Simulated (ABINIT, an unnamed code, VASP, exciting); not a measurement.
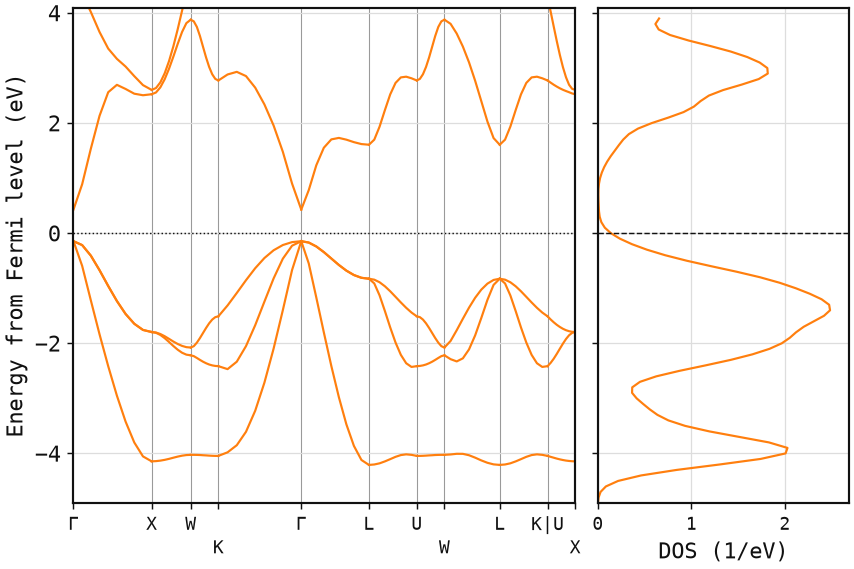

Band structure and density of states. Energies are counted from the Fermi level. The DOS curve is built from the levels of the k mesh with Gaussians 0.55 eV wide, which also blur the band edges; ripples of that width can come from the mesh.

**Which system does the plot belong to?**
A. AlB2-type WB₂, space group P6/mmm, 3 atoms in the cell (a = 3.020 Å, c = 3.050 Å (hexagonal axes)); PBEsol
B. bcc Li, space group Im-3m (No. 229), 1 atom in the primitive cell (cubic a = 3.509 Å); PBEsol
C. zincblende CdTe, space group F-43m, 2 atoms in the primitive cell (cubic a = 6.625 Å); PBE
D. fcc Au, space group Fm-3m, 1 atom in the primitive cell (cubic a = 4.070 Å); BP86

C. The material is gapped. The gap along this path is 0.57 eV and direct: both edges lie at Γ. Three bands meet at the valence-band top at Γ: it is triply degenerate (spin aside). The top valence band spans 1.9 eV and the lowest conduction band 3.4 eV. A face-centred cubic lattice: the path Γ–X–W–K–Γ–L–U–W–L–K|U–X runs through the special points of its Brillouin zone.

Method: PBE, VASP PAW PBE potentials, release 64 (Cd, Te), no spin polarisation, no spin-orbit coupling, 8×8×8 k mesh, 520 eV cutoff (VASP 6.6.1).

Spin-orbit coupling is left out, which matters for Te. LDA, GGA and most meta-GGA functionals understate gaps. The cell was derived from a database entry in an earlier step, so it needn't be the measured one.

Time and hardware:

- VASP: 62 s of wall time on 1 core of an AMD EPYC 9R14 (Zen 4), started by `mpirun -np 1 vasp_std > vasp.out`.

The time is that of one run on a host shared with other jobs, which can slow it. VASP's time is the sum of 2 launches, one after the other.
